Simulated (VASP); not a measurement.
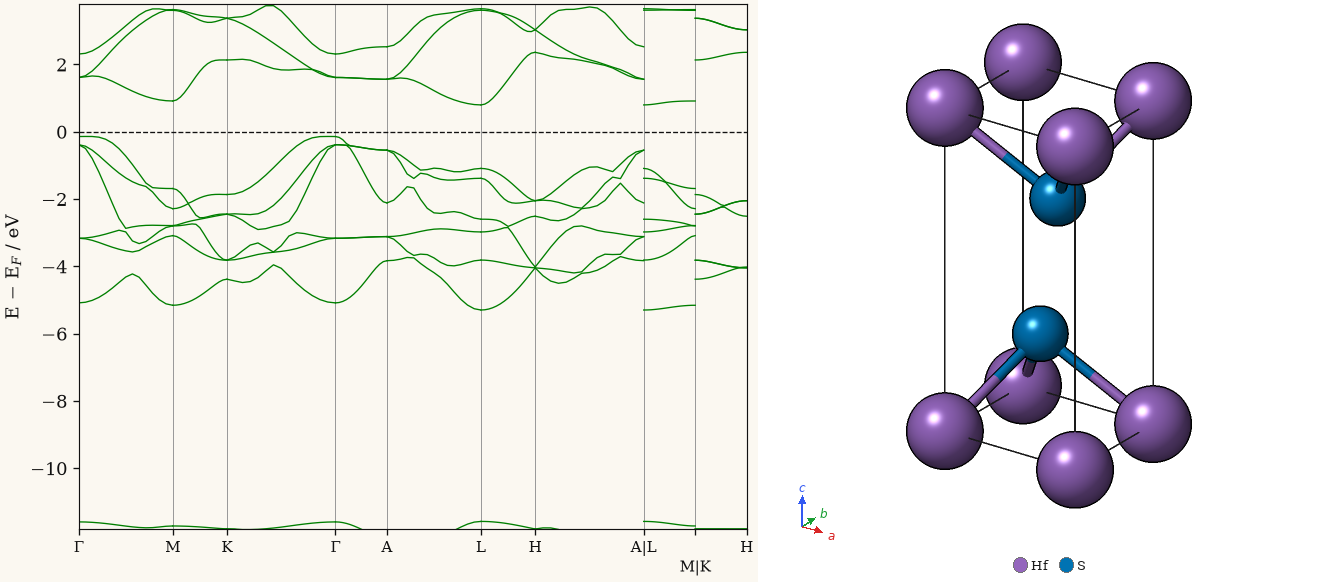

Band structure, beside the structure. Energies are counted from the Fermi level.

The material is CdI2-type HfS2, space group P-3m1, 3 atoms in the cell; a = 3.645 Å, c = 5.758 Å (hexagonal axes).

Method: PBE with D3(BJ) dispersion, VASP PAW PBE potentials, release 64 (Hf_pv, S), no spin polarisation, no spin-orbit coupling, 3×3×2 k mesh, 520 eV cutoff, Gaussian smearing of 0.02 eV (VASP 6.6.1).

### Metal, semiconductor or insulator, and what is the gap?

A semiconductor. The gap along this path is 0.94 eV and indirect, from the valence-band top at Γ to the conduction-band bottom at L; the smallest direct gap is 1.76 eV, at Γ.

The k mesh is coarse (spacing up to 0.66 Å⁻¹), so the values aren't converged. Spin-orbit coupling is left out, which matters for Hf. LDA, GGA and most meta-GGA functionals understate gaps. The cell was derived from a database entry in an earlier step, so it needn't be the measured one.

The PBE+D3(BJ) band structure behind this (3 atoms in its input) took 33 s of wall time on one MPI rank of Intel Xeon 6975P-C (Granite Rapids). Launch command: `mpirun -np 1 vasp_std > vasp.out`. The host was shared with other jobs, which can slow a run.
